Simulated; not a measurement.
## Single-point calculation, with input and output: Ta₁₂N (part 2 of 2)

The same run, continued: Ta₁₂N (slab, 13 atoms in the cell); DFT PBE+D3(BJ), scalar-relativistic, plane waves, PAW, PAW set soft_1, no spin polarisation; cutoff 420 eV, 6×6×1 k-mesh, Gaussian smearing of 0.1 eV. The structure derives from an entry of the Crystallography Open Database.

Geometry of the input (Å; fractional positions):
```
5.9136  0.0000  0.0000
-2.9568  5.1213  0.0000
0.0000  0.0000  22.1284
Ta 0.3333  0.1667  0.1808
Ta 0.3333  0.6667  0.1808
Ta 0.8333  0.1667  0.1808
Ta 0.8333  0.6667  0.1808
Ta 0.1667  0.3333  0.2899
Ta 0.1667  0.8333  0.2899
Ta 0.6667  0.3333  0.2899
Ta 0.6667  0.8333  0.2899
Ta 0.0000  0.0000  0.3990
Ta 0.0000  0.5000  0.3990
Ta 0.5000  0.0000  0.3990
Ta 0.5000  0.5000  0.3990
N  0.0000  0.2500  0.5481
```

Output, continued
```
  k-point 0: bands = ["-65.2871", "-65.2262", "-65.2192", "-65.2072", "-65.1994", "-65.1305", "-65.1294", "-65.1288", "-65.0803", "-65.0239", "-65.0215", "-65.0187", "-32.1902", "-32.1807", "-32.1743", "-32.1399", "-32.1153", "-32.1100", "-32.1077", "-32.0618", "-32.0575", "-32.0547", "-31.8408", "-31.7356", "-31.7324", "-31.7293", "-31.6245", "-31.6235", "-31.6229", "-31.5115", "-31.5115", "-31.5055", "-31.4278", "-31.4250", "-31.4214", "-31.3844", "-31.3832", "-31.3793", "-31.3284", "-31.3003", "-31.2975", "-31.2969", "-31.2885", "-31.2864", "-31.2162", "-31.2151", "-31.1304", "-31.1301", "-8.8999", "-5.0592", "-3.4422", "-2.4063", "-1.6855", "-1.6852", "-1.6846", "-1.5311", "-1.5274", "-1.5269", "-0.8115", "-0.8083", "-0.8065", "-0.5545", "-0.5543", "-0.5528", "0.7096", "0.7175", "0.7211", "1.7445", "1.9560", "2.0160", "2.0310", "2.1058", "2.4143", "2.4348", "2.4732", "2.6358", "2.6643", "2.7426", "2.7519", "2.8783", "2.8784", "3.1879", "3.1882", "3.2697", "3.2709", "3.2734", "3.3632", "3.3632", "3.4607", "3.6320", "3.6656", "3.8104", "4.3962", "4.4083", "4.4902", "5.0186", "5.0190"]
  k-point 1: bands = ["-65.2827", "-65.2288", "-65.2196", "-65.2087", "-65.1948", "-65.1344", "-65.1297", "-65.1293", "-65.0764", "-65.0266", "-65.0216", "-65.0199", "-32.1550", "-32.1506", "-32.1292", "-32.1217", "-32.0870", "-32.0832", "-32.0719", "-32.0319", "-32.0267", "-32.0067", "-31.8377", "-31.7605", "-31.7458", "-31.7413", "-31.6163", "-31.6156", "-31.6138", "-31.5417", "-31.5384", "-31.4944", "-31.4738", "-31.4693", "-31.4113", "-31.3752", "-31.3701", "-31.3672", "-31.3630", "-31.3300", "-31.3270", "-31.3231", "-31.3034", "-31.2861", "-31.2527", "-31.2307", "-31.1858", "-31.1412", "-8.8994", "-4.8116", "-3.1925", "-2.1411", "-1.8049", "-1.5200", "-1.5198", "-1.4667", "-1.3369", "-1.3344", "-0.7222", "-0.5566", "-0.5551", "-0.4094", "-0.3951", "-0.3936", "0.7566", "0.7603", "0.7850", "1.6781", "1.8877", "2.0448", "2.0656", "2.0980", "2.3037", "2.3380", "2.3773", "2.4213", "2.4561", "2.5223", "2.5990", "2.7474", "3.0349", "3.0998", "3.1099", "3.1209", "3.2137", "3.2979", "3.3481", "3.3515", "3.3528", "3.4052", "3.5955", "3.6162", "3.8931", "4.0421", "4.0856", "4.7084", "4.7249"]
  k-point 2: bands = ["-65.2706", "-65.2384", "-65.2200", "-65.2109", "-65.1821", "-65.1472", "-65.1298", "-65.1293", "-65.0656", "-65.0365", "-65.0217", "-65.0205", "-32.0807", "-32.0757", "-32.0726", "-32.0259", "-32.0230", "-32.0120", "-31.9834", "-31.9611", "-31.9560", "-31.8698", "-31.8355", "-31.7883", "-31.7804", "-31.7753", "-31.6147", "-31.6111", "-31.5971", "-31.5960", "-31.5839", "-31.5457", "-31.5412", "-31.5231", "-31.4550", "-31.4533", "-31.4126", "-31.4125", "-31.3745", "-31.3503", "-31.3452", "-31.3440", "-31.3411", "-31.3322", "-31.2879", "-31.2705", "-31.2549", "-31.1712", "-8.8983", "-4.1244", "-2.5248", "-2.2952", "-1.4330", "-1.4026", "-1.1230", "-1.1225", "-0.8673", "-0.8641", "-0.5441", "0.0025", "0.0030", "0.0043", "0.1693", "0.1715", "0.8376", "0.8409", "0.9652", "1.3103", "1.5718", "1.6151", "1.6357", "1.7579", "1.8487", "2.1643", "2.2703", "2.3389", "2.3873", "2.4274", "2.4428", "2.4946", "2.5268", "2.5826", "2.6523", "2.7360", "2.8287", "2.8824", "2.9063", "3.1641", "3.2480", "3.2625", "3.5638", "3.6365", "3.7005", "3.7430", "4.2765", "4.3656", "4.3764"]
  k-point 12: bands = ["-65.2603", "-65.2448", "-65.2262", "-65.2086", "-65.1655", "-65.1639", "-65.1304", "-65.1288", "-65.0532", "-65.0484", "-65.0239", "-65.0188", "-32.0358", "-32.0169", "-32.0145", "-32.0117", "-31.9917", "-31.9883", "-31.9078", "-31.9029", "-31.8651", "-31.8639", "-31.8140", "-31.8125", "-31.7171", "-31.7165", "-31.6525", "-31.6519", "-31.6506", "-31.6497", "-31.6188", "-31.6184", "-31.5391", "-31.5379", "-31.4928", "-31.4891", "-31.4754", "-31.4737", "-31.4152", "-31.3887", "-31.3454", "-31.3426", "-31.3238", "-31.3198", "-31.3148", "-31.3123", "-31.2142", "-31.2111", "-8.8978", "-3.1782", "-3.1754", "-1.7538", "-1.7477", "-0.8669", "-0.8638", "-0.6813", "-0.6744", "-0.5533", "-0.5515", "0.3682", "0.3690", "0.6244", "0.6296", "0.6469", "0.6509", "1.0271", "1.0328", "1.1636", "1.1738", "1.3457", "1.3527", "1.6245", "1.7014", "1.7764", "1.7833", "1.9599", "1.9830", "2.0510", "2.0737", "2.1916", "2.1958", "2.5033", "2.5257", "2.5707", "2.7413", "2.7579", "2.8380", "2.8424", "3.0174", "3.1004", "3.7955", "3.7962", "4.0823", "4.1605", "4.5232", "4.5382", "4.5924"]
```

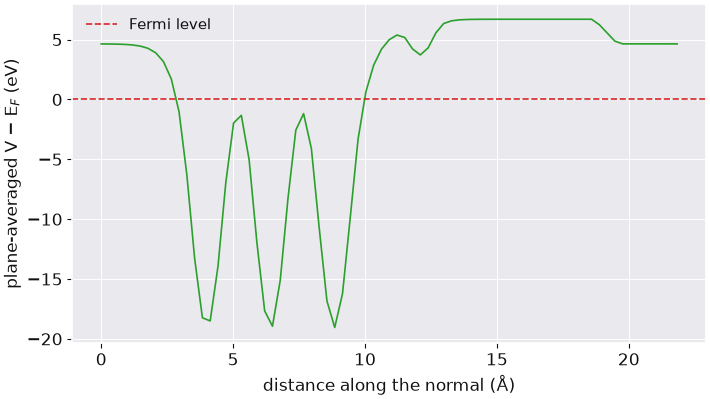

Plane average of the electrostatic potential energy of an electron across the cell, from the Fermi level. The vacuum level lies 6.70 eV above the Fermi level on the upper side and 4.65 eV on the lower.

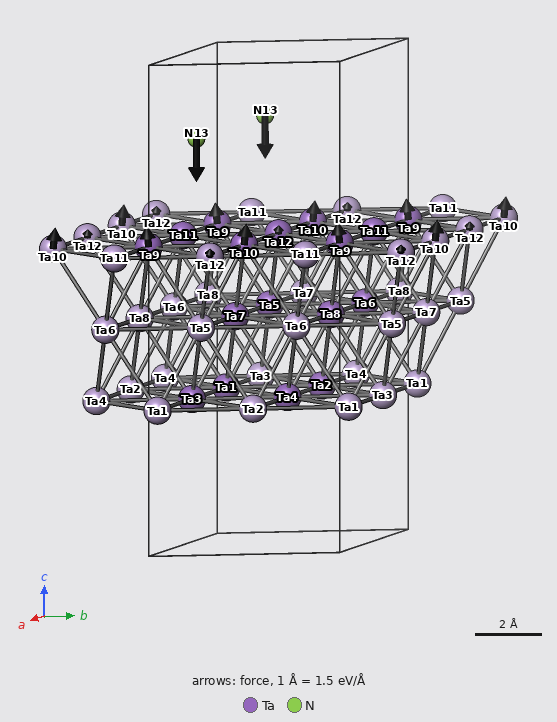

Forces on the atoms as black arrows (ball-and-stick view of the cell of the calculation, with the vacuum cut short, seen slightly off an axis; neighbours outside the cell are drawn fainter; atoms are numbered from 1 in the order of the input); the smallest are left out. The largest act on N13 (2.01 eV/Å); Ta9, Ta10 (1.00 eV/Å). The geometry is not a stationary point of this energy.

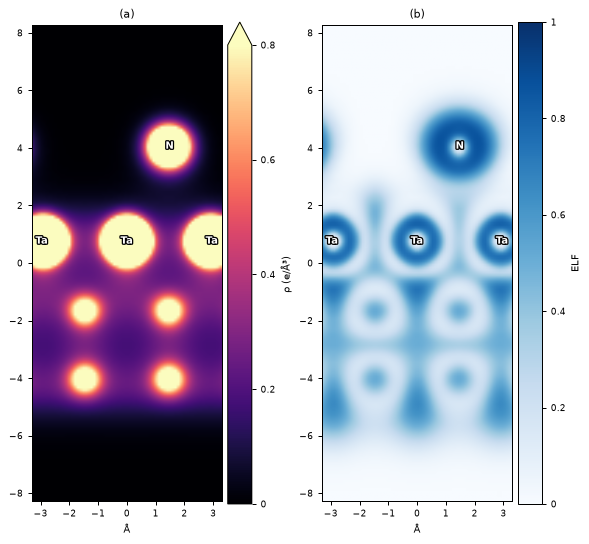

(a) valence electron density; (b) ELF on the (100) plane of the calculation cell, a cut from vacuum to vacuum. Ta–Ta (2.96 Å): ρ is about 0.29 e/Å³ halfway; the ELF is about 0.35 at the midpoint; no shared electron pair. The density dies away to nearly zero in the vacuum. The strong features right at Ta lie inside the PAW spheres (semicore, d or f shells) and say nothing about bonding. The fields are those of the smooth PAW valence density.

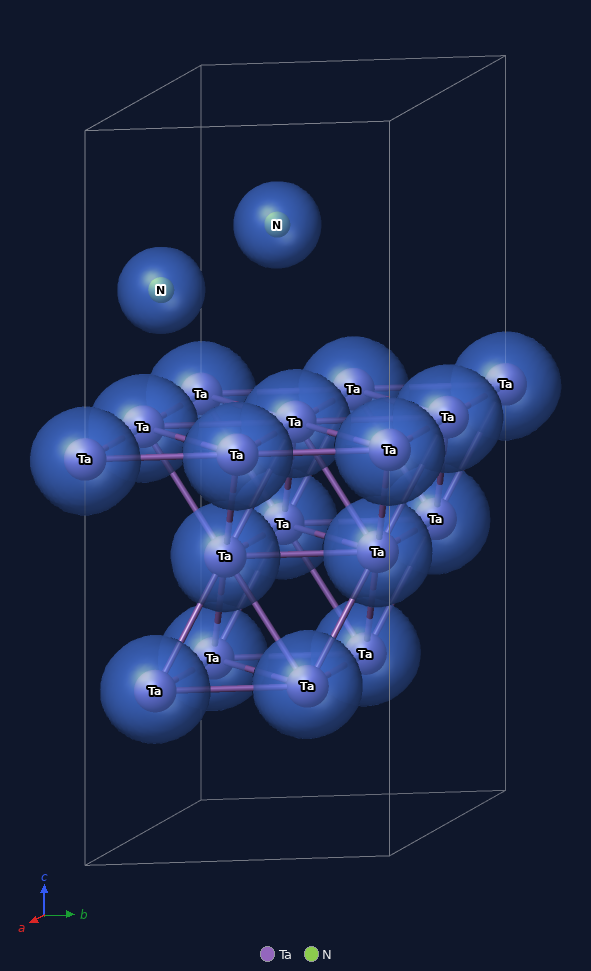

Isosurface of the valence pseudo-density at 0.5 e/Å³ (blue), seen slightly off an axis. Sticks mark near contacts. At this value the density breaks into separate islands; it holds about 70 % of the electrons treated as valence (semicore included). It is pinched off along the Ta–Ta (2.96 Å) and Ta–N (3.62 Å) contacts. On the grid the lowest density along these lines, outside the cores, is 0.28 e/Å³ (Ta–Ta, 2.96 Å) and 0.06 e/Å³ (Ta–N, 3.62 Å).

Results in brief

| quantity | value |
| --- | --- |
| outcome | converged |
| electrons treated | 161 |
| free energy | −119569.5557 eV |
| work function, top face | 6.70 eV |
| work function, bottom face | 4.65 eV |
| Fermi energy | 2.525 eV |
| gap on the k-point mesh | none (metallic) |
| work function (upper face) | 6.70 eV |
| largest force (length of the vector) | 2.013 eV/Å |
| wall time | 2.1 min (CPU time 4.2 min) |
| peak memory | 1.3 GiB |

Notes

The program warns: the exchange-correlation potential is rough where the density is thin. Spin–orbit coupling is left out, which matters for Ta. The cell holds an odd number of electrons but the run has no spin polarisation.

Hardware: 2 threads of Arm Neoverse N1. The host was shared, and the program was a development build.
